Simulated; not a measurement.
Density-of-states calculation, with input and output: LuCrO₄ (part 1 of 3)

LuCrO₄ (disordered cell, 18 atoms in the cell), computed with DFT PBE, scalar-relativistic, plane waves, PAW, spin-polarised.

The structure derives from a Materials Project entry. It belongs to a series of runs on one base structure; here: the glass on a finer mesh. Figures and captions count atoms from 1; the log counts them from 0 in places.

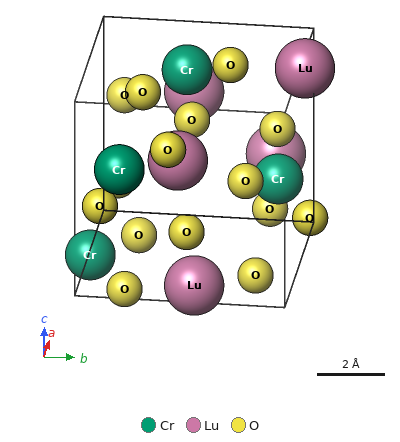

The input geometry (spheres-only view of the cell of the calculation, seen at an oblique angle). An atom can appear more than once, as a periodic image.

## Input file
```yaml
crystal:
  lattice:
    - [6.4067548883, 0.0, 0.0]
    - [0.0, 6.4067548883, 0.0]
    - [0.0, 0.0, 6.4067548883]
  atoms:
    - { symbol: Cr, position: [0.0122887098, 0.0730293814, 0.2094059531], spin: 0.76 }
    - { symbol: Cr, position: [0.3616077482, 0.9181280438, 0.4990375487], spin: 0.13 }
    - { symbol: Cr, position: [0.7095441605, 0.4372105562, 0.8798426683], spin: 1.52 }
    - { symbol: Lu, position: [0.2460191445, 0.5349336405, -0.0227889338] }
    - { symbol: Lu, position: [0.6565098278, 0.4006261422, 0.432668283] }
    - { symbol: Lu, position: [0.9794299105, 0.9607023382, 0.7998840852] }
    - { symbol: O, position: [0.1539353921, 0.8394722606, 0.0878962419] }
    - { symbol: O, position: [0.4790624838, 0.4928966879, 0.7267536796] }
    - { symbol: O, position: [0.769422958, 0.2189618838, 0.7243371931] }
    - { symbol: O, position: [0.4403285462, 0.146043886, 0.4107267738] }
    - { symbol: O, position: [0.1210635565, 0.2208122182, 0.9946379915] }
    - { symbol: O, position: [0.7854305723, 0.0122924297, 0.117493768] }
    - { symbol: O, position: [0.0875590917, 0.9182124606, 0.4660802021] }
    - { symbol: O, position: [0.37199649, 0.9142780512, 0.7522807805] }
    - { symbol: O, position: [0.5227965619, 0.741463525, 0.4065779047] }
    - { symbol: O, position: [0.5553571049, 0.4561108344, 0.1119709688] }
    - { symbol: O, position: [0.9135723292, 0.61574439, 0.8251100261] }
    - { symbol: O, position: [0.9685670987, 0.3112189813, 0.3454610596] }
basis:
  ecutwfc: 420
kpoints:
  mp_grid: { grid: [2, 2, 2] }
hamiltonian:
  xc: pbe
scf:
  occupations: { method: gaussian, width: 0.05 }
  lower_state_search: "off"
  n_extra_bands: 126
output:
  forces: true
  stress: true
  eigenvalues: true
  populations: true
  dos: { projected: true, de: 0.05 }
  bader: true
  write_density: true
  write_potential: true
  elf: true
  volumetric_format: npy
magnetization:
  spin_polarized: true
checkpoint:
  read: start.run
  write: ck
  compress: false
  write_wavefunctions: false
  write_every: 100000
```

Hardware: 8 threads of Arm Neoverse V2, 24 GiB of memory available, shared host.

Launched with:
```bash
dft run input.yaml --threads 8 --pin off --max-ram 14336MiB --backend cpu --events-out ev --progress --plain --runs-dir out
```

## What the program printed
```
Warning: checkpoint.read: spin seed differs: saved be4b07ef8af2…, current d13cd96f236f…; the loaded state replaces the seed-built initial guess (but the starting_ns of a DFT+U solve that opens without the state's occupation matrices), so the run may converge into the producing seed's basin, or, where the symmetry group that follows from this deck's starting moments and starting_ns does not hold the saved magnetisation, lose that magnetisation at its first build. Where atoms have moved since the state was saved, this difference can also decide whether moments are moved with them. A self-consistent run of this deck without the state starts from its starting moments and, under a DFT+U term, its starting_ns
Lu: projections on atomic orbitals take those of the free atom [Kr 4d10] 4f14 5s2 5p6 5d1 6s2, of charge +0.00 (hamiltonian.pseudopotentials.projection_atoms); the dataset's partial waves leave at most 5.1e-5 of an orbital's norm unspanned inside its sphere
scf.n_extra_bands = 126 over 95 filled bands (N_el = 189.0): the run solves 221 bands
Engine: dft, aarch64-unknown-linux-gnu
Pseudopotentials: kind: paw
Pseudopotential: Cr, paw, valence charge 14, recommended cutoff 420 eV (normal), Cr.paw
Pseudopotential: Lu, paw, valence charge 25, recommended cutoff 420 eV (normal), Lu.paw
Pseudopotential: O, paw, valence charge 6, recommended cutoff 420 eV (normal), O.paw
Functional definition: PBE
  parameter kappa = 0.804
  parameter beta = 0.06672455060314922
  exchange = pbe_x(kappa = kappa, mu = beta*pi^2/3)
  correlation = pbe_c(beta = beta)
Crystal: 18 atoms, lattice volume = 262.975 Å³
Basis set: ecut = 420 eV, 5137 PW (Γ), exchange–correlation on 90×90×90 points (8 copies of the dense FFT grid, shifted against one another)
Bands: 221, of which v1, the nominal top of the filled ones, is band 95 counted from 1 (94 counted from 0)
Symmetry: 1 space group operations
Space group: P1 (ITA 1), of the structure as read, at distance tolerance 6.4e-5 Å
Magnetic group: BNS 1.1 (UNI 1), of the structure as read, at distance tolerance 6.4e-5 Å
k-points: 8
Non-local potential: Cr, projectors of the file, l = 0: 3, l = 1: 2, l = 2: 3, l = 3: 1
Non-local potential: Lu, projectors of the file, l = 0: 3, l = 1: 2, l = 2: 2, l = 3: 3
Non-local potential: O, projectors of the file, l = 0: 2, l = 1: 2, l = 2: 1
PAW form: soft (Blöchl's): semilocal exchange-correlation on the pseudo side does not see the compensation charge
PAW one-centre angular grid: Cr, 590 points (default); XC on 64 Gauss nodes
PAW one-centre angular grid: Lu, 590 points (default); XC on 64 Gauss nodes
PAW one-centre angular grid: O, 110 points (default); XC on 64 Gauss nodes
Initial density: read from a saved state, or passed on in memory by an earlier SCF of this step, an earlier step, the calling program or the single point that the run made first
Stability of the state it starts from, as read at its close in the collinear treatment: not read negative (Ritz values of 1 − χ₀K, real part plus size of imaginary part, from 1.0 to 1.1, by its mixing steps under no symmetry); its run was given moments
Starting moments: Σ|m| = 2.41 μB on 3 of 18 sites; this step starts from the density that it was given
Initial wavefunctions: pseudopotential atomic-orbital guess
Functional: x = pbe(κ = 0.804, μ = 0.2195149727645171), c = pbe(β = 0.06672455060314922)
iter 1 solved again at ethr=3.49e-5 eV; its pass at ethr=3.10e-3 eV (dr2=6.61e-2 eV) is discarded
SCF iter   1: F=—  HF=-61152.155709 eV  |F-HF|=—  |Δ(HF+E_count)|=         —  Δρ=4.09e-3 (↑4.09e-3 ↓2.30e-3)  dr2=6.48e-2  dr2_m=8.19e-3  M=3.000 μB ∫|m|=3.487 μB  β_m=0.30  ethr=3.49e-5  ⟨swp⟩=9.9  Hψ=28551  notcnv=0
preconditioner: auto → Resta (q_TF=auto, 2.582 Å⁻¹)  ε∞=2.3  [insulator: Δε(μ)=0.206 eV  Ē_g=25.197 eV  σ=0.050 eV  W_gap=1.00  n_scr=80 (ndim 8)  ℏωp=28.9 eV  f_vac=0.212  D(μ)=0.04/eV (n_scr^D=0)  ε∞_Penn≈2.3]
spin=Collinear: Resta preconditioning applied to the charge; magnetization (m = ρ↑ − ρ↓) channel mixes plain (no charge-response kernel on spin).
SCF iter   2: F=—  HF=-61152.156073 eV  |F-HF|=—  |Δ(HF+E_count)|=   3.65e-4  Δρ=3.85e-3 (↑3.85e-3 ↓2.29e-3)  dr2=8.78e-2  dr2_m=6.30e-3  M=3.000 μB ∫|m|=3.488 μB  β_m=0.27  ethr=3.43e-5  ⟨swp⟩=2.1  Hψ=4965  notcnv=0  defer=78
SCF iter   3: F=—  HF=-61152.153310 eV  |F-HF|=—  |Δ(HF+E_count)|=   2.76e-3  Δρ=2.69e-3 (↑2.69e-3 ↓1.49e-3)  dr2=3.53e-2  dr2_m=3.46e-3  M=3.000 μB ∫|m|=3.492 μB  β_m=0.27  ethr=3.43e-5  ⟨swp⟩=2.1  Hψ=3342  notcnv=0  defer=78
SCF iter   4: F=—  HF=-61152.154453 eV  |F-HF|=—  |Δ(HF+E_count)|=   1.14e-3  Δρ=2.53e-3 (↑2.53e-3 ↓1.05e-3)  dr2=3.01e-2  dr2_m=2.86e-3  M=3.000 μB ∫|m|=3.483 μB  β_m=0.22  ethr=1.87e-5  ⟨swp⟩=2.1  Hψ=3281  notcnv=0  defer=78
SCF iter   5: F=—  HF=-61152.153577 eV  |F-HF|=—  |Δ(HF+E_count)|=   8.76e-4  Δρ=7.38e-4 (↑7.38e-4 ↓5.16e-4)  dr2=1.82e-3  dr2_m=4.87e-4  M=3.000 μB ∫|m|=3.489 μB  β_m=0.22  ethr=1.59e-5  ⟨swp⟩=1.4  Hψ=3178  notcnv=0  defer=79
SCF iter   6: F=—  HF=-61152.154158 eV  |F-HF|=—  |Δ(HF+E_count)|=   5.80e-4  Δρ=4.38e-4 (↑4.38e-4 ↓2.80e-4)  dr2=2.70e-4  dr2_m=2.09e-4  M=3.000 μB ∫|m|=3.489 μB  β_m=0.27  ethr=9.63e-7  ⟨swp⟩=2.0  Hψ=4010  notcnv=0  defer=79
SCF iter   7: F=—  HF=-61152.154378 eV  |F-HF|=—  |Δ(HF+E_count)|=   2.21e-4  Δρ=3.09e-4 (↑3.09e-4 ↓2.02e-4)  dr2=1.58e-4  dr2_m=9.26e-5  M=3.000 μB ∫|m|=3.489 μB  β_m=0.41  ethr=1.43e-7  ⟨swp⟩=1.9  Hψ=3353  notcnv=0  defer=79
SCF iter   8: F=—  HF=-61152.154506 eV  |F-HF|=—  |Δ(HF+E_count)|=   1.27e-4  Δρ=1.19e-4 (↑1.19e-4 ↓7.99e-5)  dr2=5.33e-5  dr2_m=7.58e-6  M=3.000 μB ∫|m|=3.490 μB  β_m=0.40  ethr=8.38e-8  ⟨swp⟩=2.5  Hψ=3933  notcnv=0  defer=79
SCF iter   9: F=—  HF=-61152.154302 eV  |F-HF|=—  |Δ(HF+E_count)|=   2.04e-4  Δρ=5.47e-5 (↑5.47e-5 ↓3.88e-5)  dr2=6.85e-6  dr2_m=2.44e-6  M=3.000 μB ∫|m|=3.490 μB  β_m=0.51  ethr=2.82e-8  ⟨swp⟩=2.0  Hψ=3619  notcnv=0  defer=391
SCF iter  10: F=—  HF=-61152.154304 eV  |F-HF|=—  |Δ(HF+E_count)|=   2.56e-6  Δρ=3.21e-5 (↑3.21e-5 ↓2.98e-5)  dr2=5.60e-6  dr2_m=9.54e-7  M=3.000 μB ∫|m|=3.490 μB  β_m=0.52  ethr=3.62e-9  ⟨swp⟩=2.4  Hψ=3675  notcnv=0  defer=391
SCF iter  11: F=—  HF=-61152.154305 eV  |F-HF|=—  |Δ(HF+E_count)|=   6.00e-7  Δρ=2.23e-5 (↑2.23e-5 ↓1.84e-5)  dr2=3.69e-6  dr2_m=2.41e-7  M=3.000 μB ∫|m|=3.490 μB  β_m=0.48  ethr=2.96e-9  ⟨swp⟩=1.9  Hψ=3242  notcnv=0  defer=391
SCF iter  12: F=—  HF=-61152.154305 eV  |F-HF|=—  |Δ(HF+E_count)|=   2.95e-7  Δρ=3.19e-5 (↑3.19e-5 ↓1.22e-5)  dr2=6.55e-6  dr2_m=3.30e-7  M=3.000 μB ∫|m|=3.491 μB  β_m=0.35  ethr=1.95e-9  ⟨swp⟩=1.8  Hψ=3237  notcnv=0  defer=391
SCF iter  13: F=—  HF=-61152.154305 eV  |F-HF|=—  |Δ(HF+E_count)|=   3.67e-7  Δρ=9.22e-6 (↑9.22e-6 ↓6.04e-6)  dr2=3.59e-7  dr2_m=5.53e-8  M=3.000 μB ∫|m|=3.491 μB  β_m=0.41  ethr=1.95e-9  ⟨swp⟩=1.7  Hψ=2729  notcnv=0  defer=391
SCF iter  14: F=—  HF=-61152.154305 eV  |F-HF|=—  |Δ(HF+E_count)|=   6.40e-8  Δρ=1.18e-5 (↑1.18e-5 ↓5.97e-6)  dr2=8.42e-7  dr2_m=5.56e-8  M=3.000 μB ∫|m|=3.491 μB  β_m=0.41  ethr=1.90e-10  ⟨swp⟩=2.4  Hψ=3477  notcnv=0  defer=391
iter 15 did not close the SCF: its close was put off for a magnetic moment that had not settled (scf_convergence_deferred on its scf_iter line)
SCF iter  15: F=-61152.154305 eV  HF=-61152.154305 eV  |F-HF|=5.44e-8  |Δ(HF+E_count)|=   3.97e-8  Δρ=4.29e-6 (↑4.29e-6 ↓3.92e-6)  dr2=7.62e-8  dr2_m=1.94e-8  M=3.000 μB ∫|m|=3.491 μB  β_m=0.48  ethr=5.29e-11  ⟨swp⟩=14.8  Hψ=28140  notcnv=0
iter 16 met the thresholds in force, and the SCF goes on: an eigenvalue changes by 0.74 meV, over its tolerance of 0.50 meV (output.eigenvalues, Limitations)
SCF iter  16: F=-61152.154305 eV  HF=-61152.154305 eV  |F-HF|=1.78e-8  |Δ(HF+E_count)|=   6.72e-9  Δρ=2.64e-6 (↑2.64e-6 ↓1.18e-6)  dr2=2.32e-8  dr2_m=4.78e-9  M=3.000 μB ∫|m|=3.491 μB  β_m=0.56  ethr=4.03e-11  ⟨swp⟩=8.0  Hψ=15685  notcnv=0
SCF iter  17: F=-61152.154305 eV  HF=-61152.154305 eV  |F-HF|=5.91e-9  |Δ(HF+E_count)|=   1.52e-9  Δρ=1.49e-6 (↑1.49e-6 ↓7.61e-7)  dr2=7.55e-9  dr2_m=1.84e-9  M=3.000 μB ∫|m|=3.491 μB  ethr=1.23e-11  ⟨swp⟩=7.2  Hψ=15153  notcnv=0
SCF 1 converged in 17 iterations: F = -61152.154305 eV  dr2 = 7.55e-9
  greatest PAW one-centre occupation: 1.000 electrons in one spin orbital (limit 2), on the Cr atom at site 1 (counted from 0), in its partial waves of l = 0
```

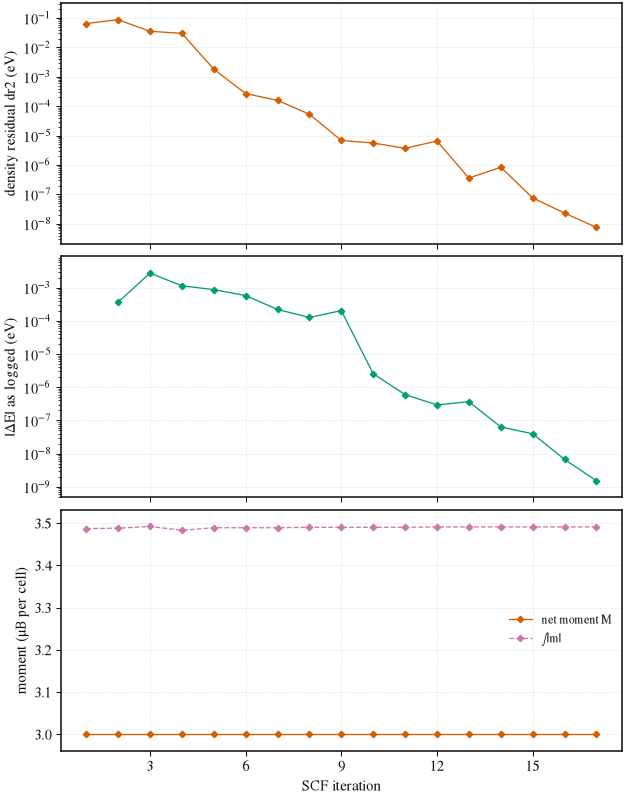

Convergence of the self-consistent field: density residual dr2, size of the energy change and magnetic moment against the SCF iteration. The residual comes down, with one marked jump up, by a factor of about 2.5, at step 14. The net moment stays at 3.0 μB per cell.

```
SCF converged after 17 iterations
an eigenvalue changed by more than its tolerance at an iteration that met the thresholds in force, so the SCF went on 1 time: the last check found none over its tolerance
Magnetization: 3.0000 μB (96.0000 up, 93.0000 down)
Absolute magnetization: 3.5092 μB (∫|ρ↑−ρ↓|, with the PAW one-centre terms)
Spin contamination: 0.0371 ħ² per cell (⟨S²⟩ above its minimum at these occupations)
Per-site moments (μB) at R_I (Å): [(0.6702173057570265, 0.6664929219930653), (0.13859266305790077, 0.6699079471543721), (1.3688513317527002, 0.725683861070429), (0.009035477884730175, 0.8902479925746815), (0.008841306606169958, 0.8845556529038255), (0.006111589271470344, 0.9020703196449131), (-0.002233324699068035, 0.7900884785984121), (0.02988293161028459, 0.7458980152171939), (-0.00886169901396111, 0.725683861070429), (0.00022090291247738985, 0.678642579001465), (-0.0027503855718611454, 0.7465439410601544), (-0.05534710184507126, 0.6664929219930653), (-0.008686315033468268, 0.7294706104606555), (-0.0019288467740809568, 0.6699079471543721), (-0.008394343558350073, 0.6776104907156844), (0.00994425803111437, 0.7381582775037953), (-0.008317996060233675, 0.7309465859356594), (0.06443529186732205, 0.7340900292689729)]
Free energy (F): -61152.154305 eV
Harris-Foulkes:  -61152.154305 eV  (|F-HF|=5.91e-9)
Internal energy: -61152.154024 eV  (E = F + TS)
E sigma→0 (E₀):  -61152.154165 eV
Entropy (-TS):   -0.000281 eV (-0.016 meV/atom)
Fermi energy:    8.204257 eV
--- Per-component energies (eV) ---
  E_band       = -1420.211671
  E_kinetic    = 4367.511726
  E_local      = -35288.738989  (includes V_loc(G=0)·N_el)
  E_nonlocal   = 2535.961047
  E_hartree    = 14733.613024
  E_xc         = -1954.960969
  E_vxc        = -2433.018707  (∫ρ·V_xc dr)
  E_paw        = -27593.562383  (= ΣΔE_a)
  E_vpaw       = -69.182803  (= ΣTr[D̂ρ^β])
  E_aug_tail   = 0.030090  (compensation charges beyond the density's cutoff)
  E_ewald      = -17952.007571
  E_smearing   = -0.000281  (= −TS)
  E_closure    = 0.000000  (closes the sum)
  Σ components = -61152.154305   (vs F -61152.154305, Δ=0.00e0)
--- Forces (eV/Å), atoms counted from 1 ---
  atom   1  Cr     0.22933971    -0.13930483     0.16681222
  atom   2  Cr     0.41024652     0.18075140    -0.28546378
  atom   3  Cr     0.00801652    -0.09041580    -0.04008242
  atom   4  Lu     0.25141626    -0.01542244    -0.01085314
  atom   5  Lu    -0.10821997     0.30045384    -0.04442283
  atom   6  Lu     0.42255046    -0.06735259    -0.15338883
  atom   7  O     -0.14803009     0.18938673     0.00946706
  atom   8  O      0.09296157     0.05073417     0.16766585
  atom   9  O     -0.04627830    -0.27882148     0.09634065
  atom  10  O     -0.15017293     0.05363609     0.00320604
  atom  11  O     -0.17656871     0.03040059    -0.25663421
  atom  12  O     -0.09143056    -0.03142284     0.07146753
  atom  13  O     -0.24678107     0.16496096     0.08109390
  atom  14  O     -0.11660506    -0.06782116     0.03005472
  atom  15  O     -0.30408188    -0.21576921     0.10792422
  atom  16  O      0.08051072    -0.18429524     0.01590648
  atom  17  O     -0.15353129     0.21643066    -0.01817101
  atom  18  O      0.04665969    -0.09613200     0.05906744
  max |Σ_I F_I| component: 1.01e-5 eV/Å
--- Stress (GPa, compression-positive) ---
       -2.803146       1.271066       1.211001
        1.271064      -1.456130       0.011427
        1.210995       0.011425       4.936552
  P = ⅓ Tr σ = 0.2258 GPa (2.258 kbar)
--- Band table (eV; the first three rows and the last of 16) ---
  k-point 0 ↑: bands = ["-66.1204", "-65.7122", "-65.2088", "-47.3816", "-47.2583", "-47.0698", "-37.6130", "-37.5253", "-37.4668", "-37.4055", "-36.9690", "-36.8512", "-36.6652", "-36.6299", "-36.4590", "-18.3280", "-18.2662", "-18.2236", "-18.1575", "-18.0885", "-18.0651", "-17.9885", "-17.8940", "-17.8652", "-11.2370", "-10.6393", "-10.4737", "-10.3881", "-10.3611", "-10.1310", "-9.8021", "-9.7538", "-9.6047", "-9.5011", "-9.1349", "-8.8638", "1.4395", "1.7682", "1.8941", "1.9371",
      "2.2114", "2.4003", "2.4293", "2.4782", "2.5796", "2.6413", "2.8383", "2.8689", "2.9335", "3.0565", "3.2668", "3.3012", "3.4489", "3.4889", "3.5407", "3.6380", "3.7446", "3.8139", "3.8508", "3.8602", "3.9047", "3.9835", "3.9986", "4.0198", "4.0388", "4.0553", "4.0743", "4.0901", "4.1082", "4.1536", "4.1932", "4.2229", "4.2555", "4.2726", "4.2822", "4.2905", "4.3784", "4.4203", "4.5511", "4.6080",
      "4.7215", "4.7747", "4.8502", "5.0610", "5.1904", "5.3681", "5.5130", "5.6309", "5.8622", "5.9615", "6.0060", "6.2901", "6.4845", "7.8662", "7.9124", "7.9889", "8.4409", "8.5750", "8.7343", "8.8689", "9.3939", "9.4970", "9.7875", "10.1148", "10.2927", "10.4066", "10.8284", "11.2468", "11.3773", "12.4322", "12.8236", "13.2666", "13.4059", "13.6282", "13.7996", "14.0038", "14.1779", "14.2039", "14.5345", "14.8688",
      "15.2926", "15.4853", "15.7141", "16.0067", "16.2504", "16.8910", "17.1299", "17.3154", "17.5127", "17.6060", "18.1207", "18.5390", "18.9317", "19.2355", "19.3962", "19.5683", "19.8538", "20.3537", "20.4124", "20.6810", "21.1204", "21.3457", "21.7395", "21.9262", "22.0394", "22.4495", "22.6781", "23.1952", "23.6744", "23.7059", "23.8696", "24.1977", "24.6729", "24.9505", "25.1072", "25.1258", "25.4623", "25.5316", "25.8920", "26.0956",
      "26.3861", "26.7365", "26.8842", "27.0282", "27.3048", "27.4735", "27.7032", "27.8211", "28.0530", "28.1093", "28.3066", "28.6161", "28.7452", "28.8959", "28.9842", "29.0884", "29.5919", "29.6586", "29.9567", "30.2473", "30.3100", "30.5281", "30.7573", "31.0318", "31.0827", "31.2425", "31.5452", "31.7172", "31.7930", "31.9700", "32.3926", "32.5420", "32.6497", "32.7396", "33.2828", "33.7880", "33.9429", "34.2780", "34.4579", "34.6659",
      "34.7611", "35.1313", "35.2372", "35.4242", "35.7445", "35.9481", "36.1950", "36.3803", "36.7352", "36.7405", "36.9696", "37.1413", "37.2542", "37.3613", "37.5492", "37.7632", "37.9336", "38.1306", "38.2309", "38.4592", "38.6347"]
```

The PBE single point behind this (18 atoms in its input) took 39 s (wall time) on 8 threads of Arm Neoverse V2. The machine was shared, and the program was a development build.
